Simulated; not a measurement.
Take the following structure.

```
Ge Se
1.0
     5.72627    0.00000    0.00000
     0.00000    5.72627    0.00000
     0.00000    0.00000    9.83149
Ge Se
4 8
Direct
  0.00000 0.50000 0.25000
  0.00000 0.00000 0.00000
  0.50000 0.00000 0.75000
  0.50000 0.50000 0.50000
  0.25000 0.24390 0.37500
  0.74390 0.25000 0.12500
  0.25610 0.75000 0.12500
  0.75000 0.75610 0.37500
  0.75000 0.74390 0.87500
  0.24390 0.75000 0.62500
  0.75610 0.25000 0.62500
  0.25000 0.25610 0.87500
```

> Before looking at a picture, describe the arrangement of atoms.

Chemical formula GeSe$_{2}$. It takes space group I-42d (No. 122) on a body-centred tetragonal lattice. Content of the cell: 4 Ge, 8 Se (Z = 4). About every Ge there are four Se in a distorted tetrahedral arrangement at 2.39 Å. Each Se has two Ge in a bent arrangement at 2.39 Å. The bonds build a three-dimensional framework.

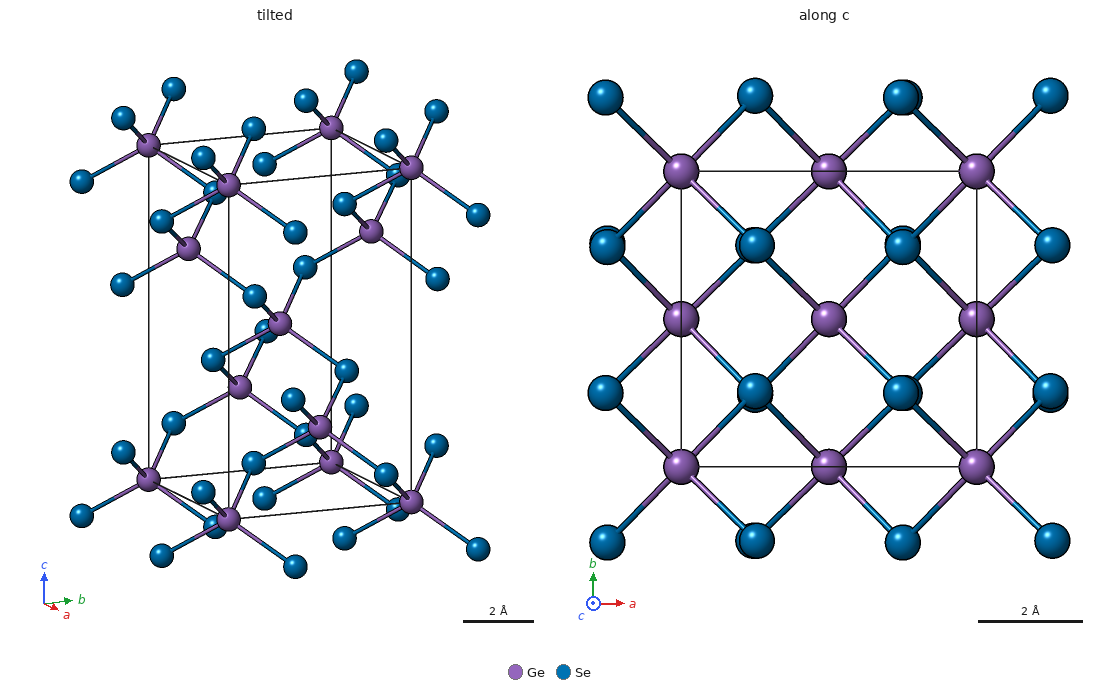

Shown here is a ball-and-stick view of the crystal, taken slightly off an axis and along the c axis. Thin lines show the conventional unit cell, with boundary atoms drawn in all their periodic places. A few atoms beyond the faces are included. Colours: germanium purple, selenium blue.

The structure comes from a structure listed in the Materials Project. It was relaxed at fixed volume with the program, DFT PBE, scalar-relativistic, plane waves, PAW.

Time and hardware: the PBE fixed-volume relaxation behind this (6 atoms in its input) took 51 s of wall time on one thread of Intel Xeon 6975P-C (Granite Rapids), with a peak memory of 0.57 GiB. Launch command: `dft run input.yaml --threads 1 --pin off --max-ram 2560MiB --backend cpu --events-out ev --progress --plain --runs-dir out`. The host was shared, and the program was a development build.
